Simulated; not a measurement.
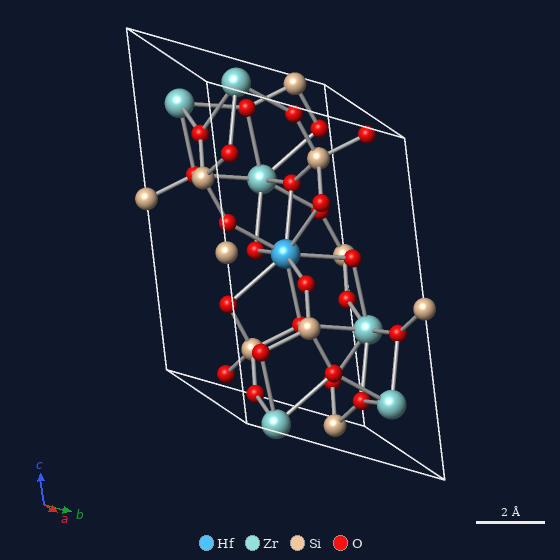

A ball-and-stick picture of a crystal structure, seen slightly off an axis. The lines enclose the supercell; boundary atoms appear with their images. The host is ZrSiO4, in a cell of 36 sites, and the cell is neutral.

Identify the point defect.

Answer. Hafnium on a zirconium site (a substitutional impurity). It is bonded to eight O at about 2.1 to 2.3 Å. Some metal-metal contacts may not be counted.

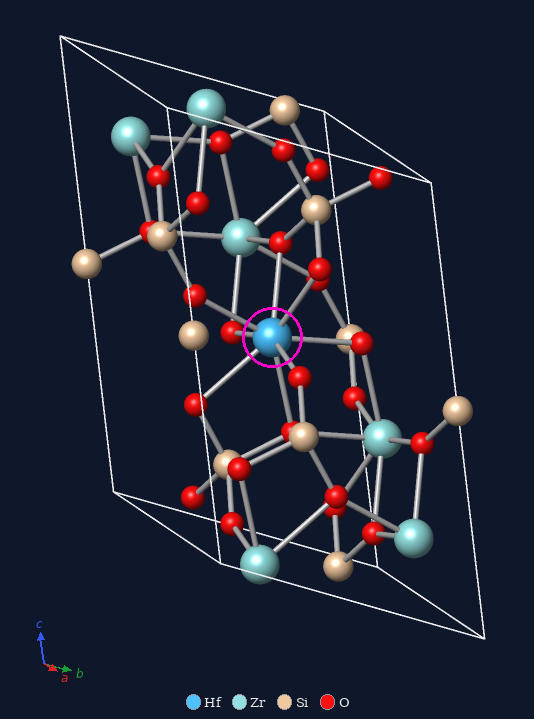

The same cell with a ring at the defect's site.

The atoms were relaxed in the host's cell with DFT PBE, scalar-relativistic, plane waves, PAW.

Timing: the PBE relaxation behind this (36 atoms in its input) took 9.8 s of wall time on 8 threads of Arm Neoverse V1, with a peak memory of 1.5 GiB. The machine was shared, and the program was a development build.
